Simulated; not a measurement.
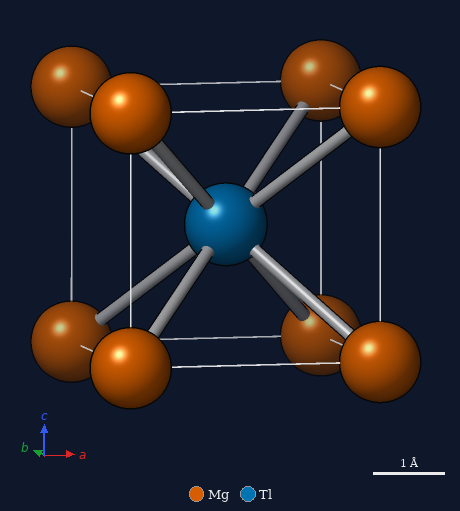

Reference structure: a symmetric starting cell of MgTl. A ball-and-stick model of the cell of the calculation, seen slightly off an axis.

Theory: DFT PBEsol, scalar-relativistic, plane waves, PAW. (plane-wave cutoff 420 eV; k-point mesh 12 × 12 × 12; occupations gaussian; smearing width 0.1 eV; no spin polarisation)

Now this is done to it. All lengths are scaled by +4.4 % (volume +13.6 %), the atoms keeping their fractional coordinates. No relaxation follows. The starting cell wasn't computed here and needn't be at equilibrium, so the pressure needn't be due to the change alone.

The input:
```yaml
crystal:
  lattice:
    - [3.79330425, 0.0, 0.0]
    - [0.0, 3.79330425, 0.0]
    - [0.0, 0.0, 3.79330425]
  atoms:
    - { symbol: Mg, position: [0.0, 0.0, 0.0] }
    - { symbol: Tl, position: [0.5, 0.5, 0.5] }
basis:
  ecutwfc: 420
kpoints:
  mp_grid: { grid: [12, 12, 12] }
hamiltonian:
  xc: pbesol
scf:
  occupations: { method: gaussian, width: 0.1 }
output:
  forces: true
  stress: true
  eigenvalues: true
```

Command:
```bash
dft run input.yaml --threads 1 --pin off --max-ram 1331MiB --backend cpu --events-out ev --progress --plain --runs-dir out
```

Q: What does the calculation give for the changed structure?

A: The pressure is −3.9 GPa (not all of it need come from the change, since the unchanged cell can be under pressure at this level too). All forces vanish by symmetry. Among the bonded contacts that change: Mg–Tl 3.148 → 3.285 Å. The space group stays Pm-3m (No. 221).

Drawn alike, the variant:

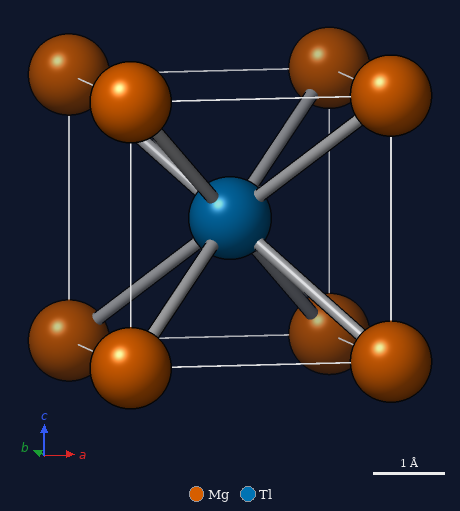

Run time: the PBEsol single point behind this (2 atoms in its input) took 1.8 s of wall time on one thread (processor not recorded). The program was a development build.
